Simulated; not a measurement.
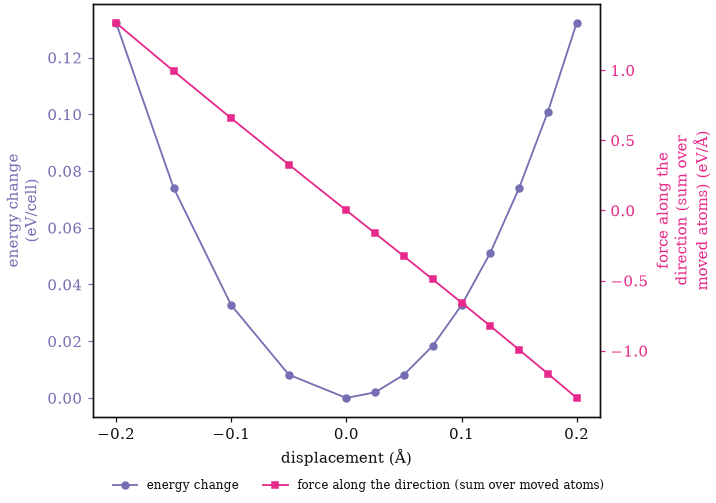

Computed with an electronic-structure code: one atom of a crystal moved along a line, all else fixed, by plane-wave density functional theory with PAW datasets, free energies less that of the undisturbed cell; scalar-relativistic. Level: PBEsol, no spin polarisation.

- wave cutoff: 420 eV
- k mesh: 16×14×10
- occupations: Gaussian
- smearing width: 0.15 eV
- k shift: (0, 0, 0) (mesh steps)
- start: as given
- moved atom: 1
- direction: (0, 1, 0) (Cartesian unit vector)

Starting cell:
```
CELL_PARAMETERS angstrom
3.02662 0.00000 0.00000
0.00000 3.27350 0.00000
0.00000 0.00000 4.69776
ATOMIC_POSITIONS crystal
Si 0.50000 0.50000 0.84230
Si 0.00000 0.00000 0.15770
Ni 0.50000 0.50000 0.34422
Ni 0.00000 0.00000 0.65578
```

Caption: Energy change and force along the direction (sum over moved atoms) against displacement for SiNi, space group Pmmn (No. 59).

The points at displacement −0.15, −0.05, 0.1 and 0.2 follow from computed ones by symmetry.

The energy rises on both sides of the starting structure, which is therefore the lowest of these points. The energy change is 0.1322 eV/cell at displacement −0.200 Å and 0.1322 eV/cell at 0.200 Å; the lowest computed point is at displacement 0.000 Å (0.0000 eV/cell). The force along the direction (sum over moved atoms) falls from 1.34 eV/Å at displacement −0.200 Å to −1.34 eV/Å at 0.200 Å, and changes sign near 0.000 Å. The harmonic force constant k (E = k x²/2 near the start) is 6.52 eV/Å².

Limits of the calculation: no spin polarisation, a magnetic state may lie lower; reference crystal is not relaxed.

Run times: 9 of the runs behind this (PBEsol single point; inputs of 4 atoms) needed 5.7 to 19 s of wall time each (median 14 s), on 4 threads of Arm Neoverse V2. Launch command: `dft run input.yaml --threads 4 --pin off --max-ram 9216MiB --backend cpu --events-out ev --progress --plain --runs-dir out`. The hosts were shared, and the program was a development build.
